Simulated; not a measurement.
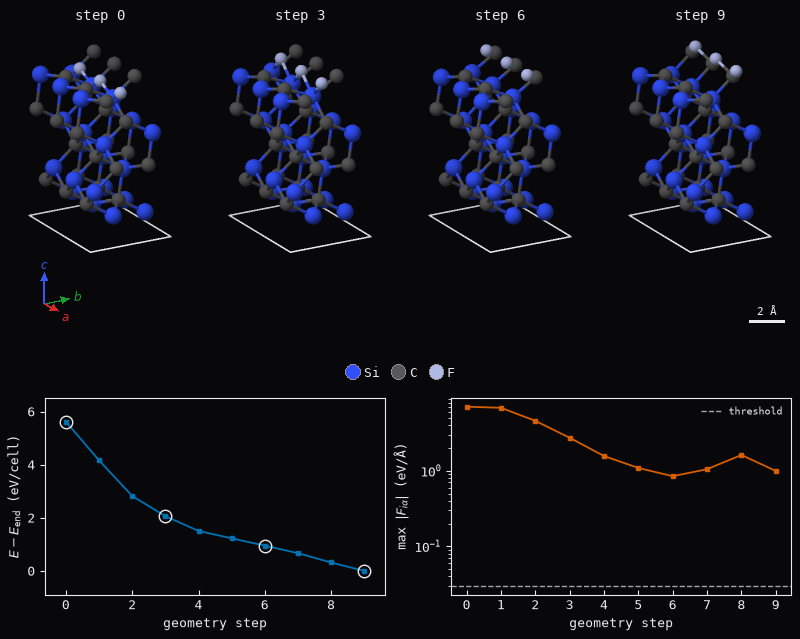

Frames of a constrained relaxation of a slab of composition Si8C8F (cut from the P6_3mc phase), marked on the history of the run. The picture is a ball-and-stick view of the 3 × 1 repeat of the cell, outlined in the plane, without the vacuum (origin shifted), seen slightly off an axis.

Case: F put at a hollow C-C site. The slab is the (1 0 1) face of SiC with F on it. 8 atoms are held fixed.

Level of theory: DFT r2SCAN, scalar-relativistic, plane waves, PAW.

Input file:
```yaml
crystal:
  lattice:
    - [3.0751950066, 0.0, 0.0]
    - [-1.5375975033, 5.7075920364, 0.0]
    - [0.0, 0.0, 27.3442851318]
  atoms:
    - { symbol: Si, position: [0.8752036702, 0.7504073404, 0.3108510593] }
    - { symbol: Si, position: [0.1433471044, 0.2866942087, 0.3252081435] }
    - { symbol: C, position: [0.7282157404, 0.4564314808, 0.3432229161] }
    - { symbol: C, position: [0.9963591746, 0.9927183491, 0.3575800003] }
    - { symbol: Si, position: [0.484064275, 0.9681285499, 0.3969935643] }
    - { symbol: Si, position: [0.7522077091, 0.5044154182, 0.4113506484] }
    - { symbol: C, position: [0.3370763452, 0.6741526903, 0.4293654209] }
    - { symbol: C, position: [0.6052197793, 0.2104395586, 0.4437225051] }
    - { symbol: Si, position: [0.092176002, 0.184362298, 0.4834560707] }
    - { symbol: Si, position: [0.3602528435, 0.7205240275, 0.4989478918] }
    - { symbol: C, position: [0.9452334471, 0.8904371098, 0.5149021815] }
    - { symbol: C, position: [0.2137253434, 0.4274290435, 0.5286799387] }
    - { symbol: Si, position: [0.6975780041, 0.3950883895, 0.5686479015] }
    - { symbol: Si, position: [0.9671116676, 0.9343534212, 0.5893693301] }
    - { symbol: C, position: [0.5495157999, 0.099171582, 0.5937312988] }
    - { symbol: C, position: [0.8179906369, 0.6350007555, 0.6115544592] }
    - { symbol: F, position: [0.1837532184, 0.3670861687, 0.5932691028], spin: 1.0 }
basis:
  ecutwfc: 500
kpoints:
  mp_grid: { grid: [9, 5, 1] }
hamiltonian:
  xc: r2scan
scf:
  occupations: { method: gaussian, width: 0.05 }
output:
  forces: true
  eigenvalues: true
  populations: true
  write_density: true
  write_potential: true
  elf: true
  volumetric_format: npy
magnetization:
  spin_polarized: true
relax:
  adjacent_minimum: "off"
  f_tol: 0.03
  max_steps: 70
  constraints: [{ sites: [0, 1, 2, 3, 4, 5, 6, 7] }]
efield:
  axis: 3
  dipole_correction: true
  ramp_width: 0.04
```

Run as
```bash
dft run input.yaml --threads 2 --pin off --max-ram 5120MiB --backend cpu --events-out ev --progress --plain --runs-dir out
```

> Describe the path.

The run was cut off at its time limit before it had confirmed the relaxation, so the last structure need not be the relaxed one. F17 moves most: 1.56 Å at 39° to the normal (+c side). By element the largest moves are F 1.56 Å, Si 0.10 Å, C 0.09 Å. The lattice vectors keep their values. Some distances before and after: C12–F17 1.799 → 3.054 Å, Si13–F17 1.687 → 2.655 Å, C16–F17 2.226 → 1.731 Å, C16–F17 (another image) 2.225 → 1.766 Å. Bonds break, among them: Si13–F17 (1.69 → 2.64 Å), Si13–F17 (1.69 → 2.65 Å). Among the angles between lasting bonds that change: C15–Si13–C16 117.3° → 109.6°, C11–Si14–C15 97.4° → 103.3°, Si13–C15–Si14 117.2° → 112.2°. The energy falls by 5.621 eV per cell of the calculation in 9 geometry steps. The largest force component goes from 7 to 0.99 eV/Å. The run took 70 min on 2 threads of Arm Neoverse V2 (shared host), peak memory 3.4 GiB. From step 0 to 3: F17 moves most (0.58 Å), energy −3.560 eV per cell of the calculation. From step 3 to 6: F17 moves most (0.58 Å), energy −1.109 eV per cell of the calculation. From step 6 to 9: F17 moves most (0.58 Å), energy −0.953 eV per cell of the calculation.

Limits of the set-up: the periodic images lie only 3.1 Å apart, so the values are limited by the cell's size.
